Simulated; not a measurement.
# A series of single points on TiAl

System: TiAl (P4/mmm, 2 atoms in the cell).
Method: DFT PBEsol, scalar-relativistic, plane waves, PAW, no spin polarisation.

The 5 runs differ only in the geometry, by a strain of the cell at fixed fractional positions. Against run 3, the strain is εxx = η and εyy = η. The structure derives from a Materials Project entry.

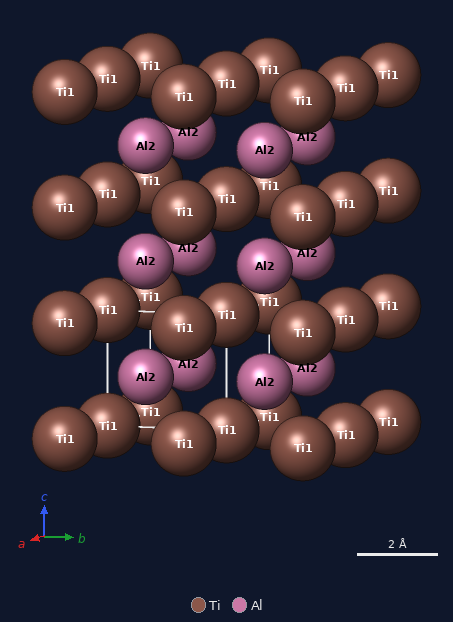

Figure 1. The structure of run 3 (spheres-only view of the cell of the calculation, repeated 2 × 2 × 3, seen slightly off an axis; atoms are numbered from 1 in the order of the input). An atom can appear more than once, as a periodic image.

## Input of run 3
```yaml
crystal:
  lattice:
    - [3.179064, 0.0, 0.0]
    - [0.0, 3.179064, 0.0]
    - [0.0, 0.0, 2.92473888]
  atoms:
    - { symbol: Ti, position: [0.0, 0.0, 0.0] }
    - { symbol: Al, position: [0.5, 0.5, 0.5] }
basis:
  ecutwfc: 420
kpoints:
  mp_grid: { grid: [16, 16, 16] }
hamiltonian:
  xc: pbesol
scf:
  occupations: { method: gaussian, width: 0.15 }
output:
  forces: true
  stress: true
  eigenvalues: true
```

Command:
```bash
dft run input.yaml --threads 1 --pin off --max-ram 2560MiB --backend cpu --events-out ev --progress --plain --runs-dir out
```

Run 2 differs from it as follows:
```diff
-    - [3.179064, 0.0, 0.0]
-    - [0.0, 3.179064, 0.0]
+    - [3.05190144, 0.0, 0.0]
+    - [0.0, 3.05190144, 0.0]
```

## Results, with one run withheld

```tsv
run	strain parameter η (%)	free energy per atom, from the lowest run given (meV)	pressure (GPa)
1	−8.0000	360.91	42.26
2	−4.0000	?	?
3	0.0000	27.05	8.57
4	4.0000	0.00	−1.37
5	8.0000	37.57	−8.31
```

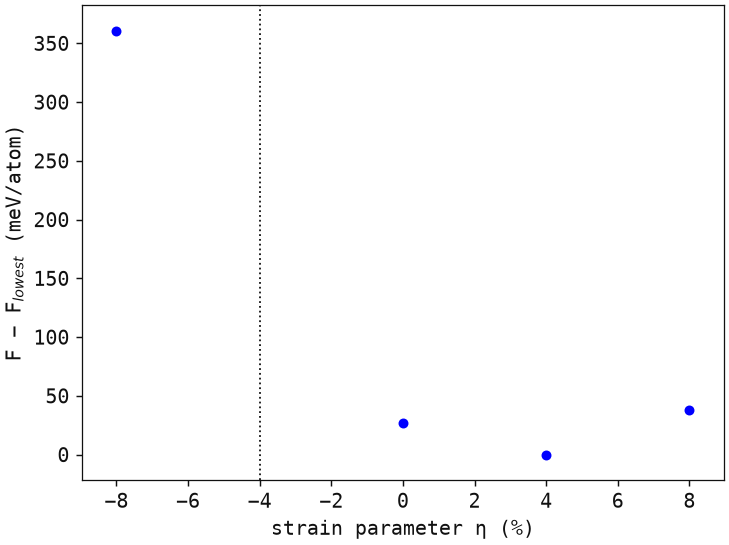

Figure 2. Free energy per atom of the runs given; the dotted line marks run 2.

What should run 2 give?

A quadratic polynomial in the coordinate, fitted to the 4 runs given, misses them by at most 6.25 meV per atom. With x = η − 1.0000, it reads F = 14.351 − 14.755 x + 2.6295 x² (meV per atom). At run 2 it gives 153.86 meV per atom, and the run itself gives 138.84. The fit has its minimum at η = 3.8057 %.

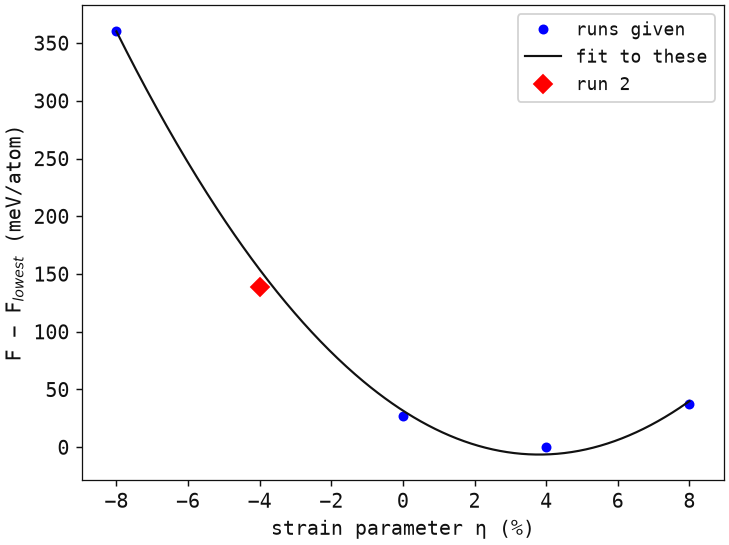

Figure 3. The fit and the withheld run.

## Output, shortened to warnings, some set-up lines, iterations and results (run 2)
```
Basis set: ecut = 420 eV, 513 PW (Γ), exchange–correlation on 48×48×40 points (8 copies of the dense FFT grid, shifted against one another)
Symmetry: 16 space group operations
k-points: 405 of 4096
Initial density: superposition of atomic densities (neutral atoms: chi_scale 0, normalization atom), corrected by the library's trained network
[...]
SCF iter   1: F=—  HF=-2998.740789 eV  |F-HF|=—  |Δ(HF+E_count)|=         —  Δρ=5.47e-3  dr2=1.32e-2  ethr=1.77e-3  ⟨swp⟩=5.0  Hψ=25018  notcnv=0
SCF iter   2: F=—  HF=-2998.738874 eV  |F-HF|=—  |Δ(HF+E_count)|=   1.91e-3  Δρ=4.01e-3  dr2=7.62e-3  ethr=8.83e-5  ⟨swp⟩=1.0  Hψ=8100  notcnv=0
SCF iter   3: F=—  HF=-2998.736784 eV  |F-HF|=—  |Δ(HF+E_count)|=   2.09e-3  Δρ=3.92e-4  dr2=1.64e-5  ethr=5.08e-5  ⟨swp⟩=2.1  Hψ=6020  notcnv=0  defer=1
SCF iter   4: F=—  HF=-2998.736745 eV  |F-HF|=—  |Δ(HF+E_count)|=   3.98e-5  Δρ=6.57e-5  dr2=6.68e-7  ethr=1.10e-7  ⟨swp⟩=2.2  Hψ=6663  notcnv=0  defer=1
SCF iter   5: F=-2998.736744 eV  HF=-2998.736744 eV  |F-HF|=1.49e-9  |Δ(HF+E_count)|=   1.95e-7  Δρ=6.31e-6  dr2=6.30e-9  ethr=4.45e-9  ⟨swp⟩=2.8  Hψ=7976  notcnv=0  defer=1
SCF iter   6: F=-2998.736744 eV  HF=-2998.736744 eV  |F-HF|=8.10e-10  |Δ(HF+E_count)|=  4.11e-10  Δρ=1.93e-6  dr2=1.13e-9  ethr=4.20e-11  ⟨swp⟩=2.0  Hψ=15703  notcnv=0
SCF 1 converged in 6 iterations: F = -2998.736744 eV  dr2 = 1.13e-9
SCF converged after 6 iterations
Free energy (F): -2998.736744 eV
Harris-Foulkes:  -2998.736744 eV  (|F-HF|=8.10e-10)
Internal energy: -2998.712952 eV  (E = F + TS)
E sigma→0 (E₀):  -2998.724848 eV
Entropy (-TS):   -0.023793 eV (-11.896 meV/atom)
Fermi energy:    13.678006 eV
--- Per-component energies (eV) ---
  E_band       = -126.784581
  E_kinetic    = 303.980085
  E_local      = -938.145445  (includes V_loc(G=0)·N_el)
  E_nonlocal   = 21.706563
  E_hartree    = 408.523130
  E_xc         = -139.407229
  E_vxc        = -154.955808  (∫ρ·V_xc dr)
  E_paw        = -1478.985397  (= ΣΔE_a)
  E_vpaw       = -176.416247  (= ΣTr[D̂ρ^β])
  E_aug_tail   = 0.000116  (compensation charges beyond the density's cutoff)
  E_ewald      = -1176.543297
  E_core_change = 0.158523  (= ΣΔE_core)
  E_smearing   = -0.023793  (= −TS)
  E_closure    = 0.000000  (closes the sum)
  Σ components = -2998.736744   (vs F -2998.736744, Δ=0.00e0)
--- Forces (eV/Å), atoms counted from 1 ---
  atom   1  Ti    -0.00000000    -0.00000000     0.00000000
  atom   2  Al     0.00000000    -0.00000000     0.00000000
  max |Σ_I F_I| component: 2.96e-31 eV/Å
--- Stress (GPa, compression-positive) ---
       22.908071       0.000000       0.000000
        0.000000      22.908071       0.000000
        0.000000       0.000000      22.063197
  P = ⅓ Tr σ = 22.6264 GPa (226.264 kbar)
```

Run times: 5 timed runs behind this (PBEsol single point; inputs of 2 atoms) took 1.4 to 2.9 s of wall time each (median 2.7 s), on one thread of AMD EPYC 9R45 (Zen 5). The hosts were shared, so the times are rough. The program was a development build.
